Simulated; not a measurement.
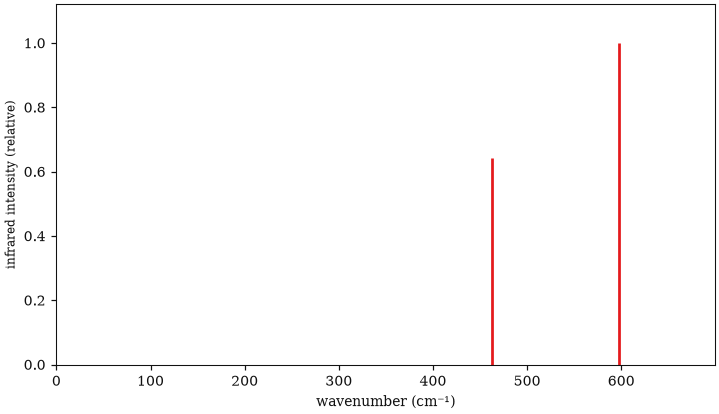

**Figure.** Infrared spectrum of the zone-centre phonons for MgO, space group P6_3/mmc (No. 194). The spectrum is scaled to its strongest line. These are zero-field (TO) frequencies; inactive modes don't show.

The strongest infrared line is at 597.8 cm⁻¹, followed by 462.8 (64 % of it).

How it was computed, with an electronic-structure code: infrared-active and silent optical phonons at the zone centre of an insulator with atoms at rest in the given cell, intensity summed over the level, zero macroscopic field, imaginary frequencies are negative; PAW. Level: PBE, no spin polarisation.

wave cutoff 420 eV; k mesh 12×12×6; occupations fixed; pressure 22 GPa.

Structure:
```
Mg O
1.0
     3.36164    0.00000    0.00000
    -1.68082    2.91127    0.00000
     0.00000    0.00000    4.06278
Mg O
2 2
Direct
  0.66667 0.33333 0.75000
  0.33333 0.66667 0.25000
  0.66667 0.33333 0.25000
  0.33333 0.66667 0.75000
```

The PBE phonon run behind this took 2.2 min (wall time) on one thread of Intel Xeon Platinum 8488C (Sapphire Rapids), with a peak memory of 1.2 GiB. The host was shared with other jobs. The program was a development build.
